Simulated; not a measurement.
System: SrAlGeH, space group P3m1, 4 atoms in the cell, relaxed with r2SCAN.

```cif
data_structure
_symmetry_space_group_name_H-M 'P3m1'
_symmetry_Int_Tables_number 156
_cell_length_a 4.2413
_cell_length_b 4.2413
_cell_length_c 4.9830
_cell_angle_alpha 90.000
_cell_angle_beta 90.000
_cell_angle_gamma 120.000
_cell_volume 77.63
loop_
_atom_site_label
_atom_site_type_symbol
_atom_site_symmetry_multiplicity
_atom_site_Wyckoff_symbol
_atom_site_fract_x
_atom_site_fract_y
_atom_site_fract_z
_atom_site_occupancy
Sr1 Sr 1 b 0.33333 0.66667 0.00022 1
Al1 Al 1 a 0.00000 0.00000 0.45797 1
Ge1 Ge 1 c 0.66667 0.33333 0.55988 1
H1 H 1 a 0.00000 0.00000 0.11113 1
```

PBE, built-in PAW set, no spin polarisation, no spin-orbit coupling, 12×12×6 k mesh, 420 eV cutoff.

Predict the main features of the density of states.

There is a gap; over the k points computed it is 0.74 eV (indirect; the smallest direct gap on the k mesh is 1.32 eV). Within the window shown, the tallest peak of the filled states lies 1.0 eV under the valence-band top, at about 2.7 states per eV and cell.

Spin-orbit coupling is left out, which matters for Ge. LDA, GGA and most meta-GGA functionals understate gaps. The cell comes from a database of computed structures, and whether it is the stable form of this composition wasn't checked.

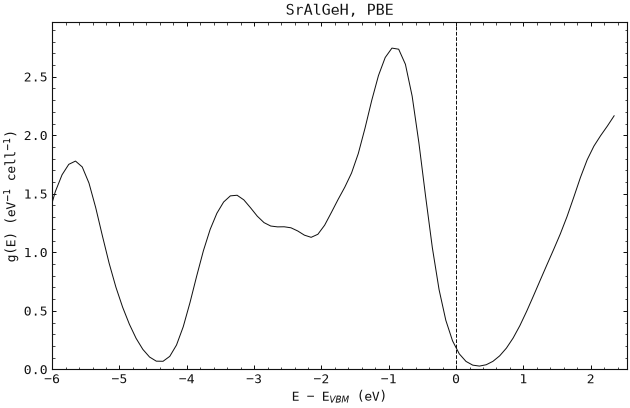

Density of states. Energies are counted from the top of the valence band. The DOS curve is built from the levels of the k mesh with Gaussians 0.55 eV wide, which also blur the band edges; ripples of that width can come from the mesh.

The PBE band structure behind this (4 atoms in its input) took 10 s of wall time on 2 threads of Arm Neoverse V2. Launch command: `dft run input.yaml --threads 2 --pin off --max-ram 2211MiB --backend cpu --events-out ev --progress --plain --runs-dir out`. The host was shared, so the time is rough. The program was a development build.
